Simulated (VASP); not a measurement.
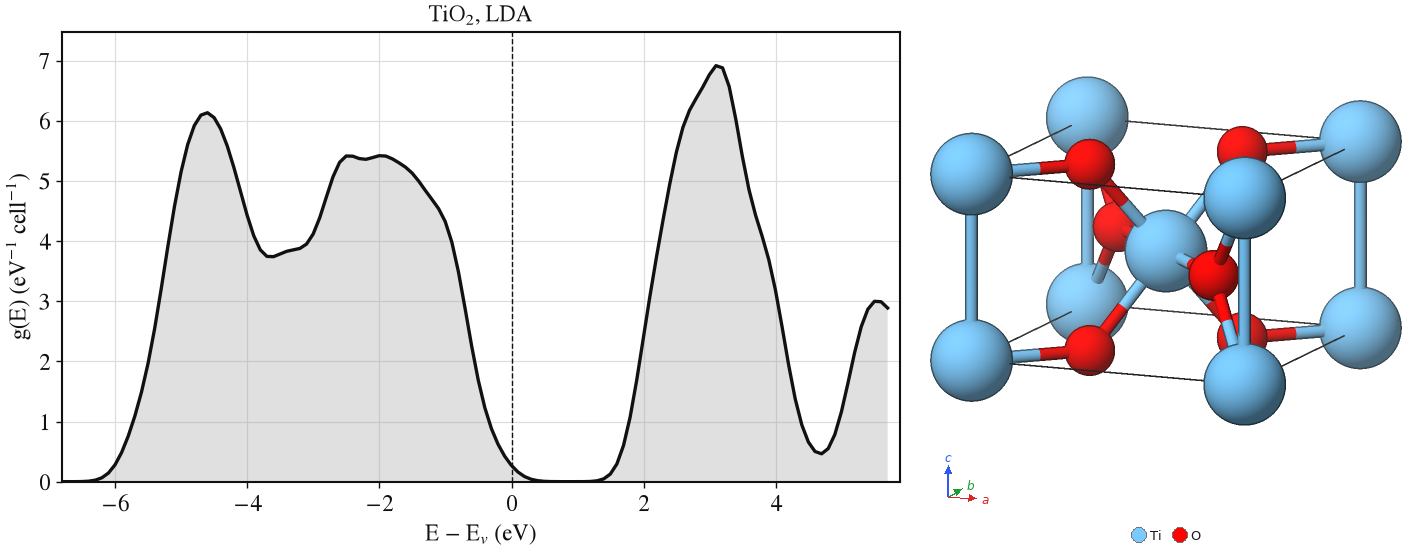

Density of states, beside the structure. Energies are counted from the top of the valence band. The DOS curve is built from the levels of the k mesh with Gaussians 0.55 eV wide, which also blur the band edges; ripples of that width can come from the mesh.

Calculation on rutile TiO₂, space group P4_2/mnm, 6 atoms in the cell; a = 4.552 Å, c = 2.922 Å (tetragonal axes).

Computed with VASP: LDA, VASP PAW LDA potentials, release 64 (Ti_sv, O), no spin polarisation, no spin-orbit coupling, 6×6×10 k mesh, 520 eV cutoff.

**Is there a gap at the Fermi level, and how wide?**

There is a gap; over the k points computed it is 1.81 eV (direct to within 0.02 eV).

LDA, GGA and most meta-GGA functionals understate gaps. The cell was derived from a database entry in an earlier step, so it needn't be the measured one.

Time and hardware: the LDA band structure behind this (6 atoms in its input) needed 65 s of wall time on 2 MPI ranks of Intel Xeon 6975P-C (Granite Rapids). Command: `mpirun -np 2 vasp_std > vasp.out`. The host was shared, so the time is rough.
